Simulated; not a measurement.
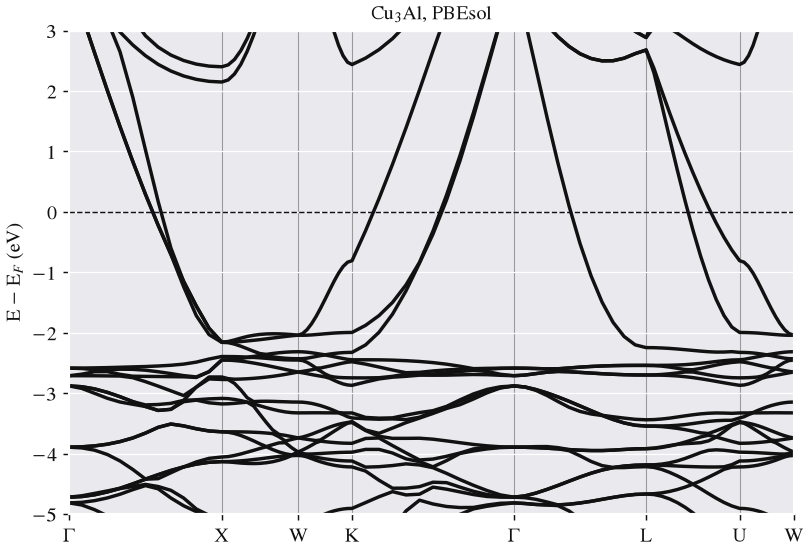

Band structure. Energies are counted from the Fermi level. The path runs straight from each named point to the next.

Q: Which Bravais lattice do the labels of the path belong to?

A: A face-centred cubic lattice: the path Γ–X–W–K–Γ–L–U–W runs through the special points of its Brillouin zone.

System: Cu$_{3}$Al, space group Fm-3m, 4 atoms in the primitive cell.

```
Cu Al
1.0
     0.00000    2.88801    2.88801
     2.88801    0.00000    2.88801
     2.88801    2.88801    0.00000
Cu Al
3 1
Direct
  0.75000 0.75000 0.75000
  0.25000 0.25000 0.25000
  0.50000 0.50000 0.50000
  0.00000 0.00000 0.00000
```

PBEsol, all-electron LAPW, non-relativistic, no spin polarisation, no spin-orbit coupling, 8×8×8 k mesh, Fermi-Dirac smearing of 0.05 eV.

Q: Is there a gap at the Fermi level?

A: A metal: 3 bands cross the Fermi level along this path.

Q: On which lines of the path do bands cross the Fermi level?

A: Bands cross the Fermi level on Γ–X, K–Γ, Γ–L and L–U, and not on X–W, W–K and U–W.

The cell comes from a database of computed structures, and whether it is the stable form of this composition wasn't checked. Bands are joined in order of energy, so crossings between the computed points show as kinks or gaps.

Timing: the PBEsol band structure behind this (4 atoms in its input) took 17 s on 2 threads of Arm Neoverse V2, with a peak memory of 0.42 GiB. Launch command: `dft run input.yaml --threads 2 --pin off --max-ram 8192MiB --backend cpu --events-out ev --progress --plain --runs-dir out`. The host was shared, so the time is rough. The program was a development build.
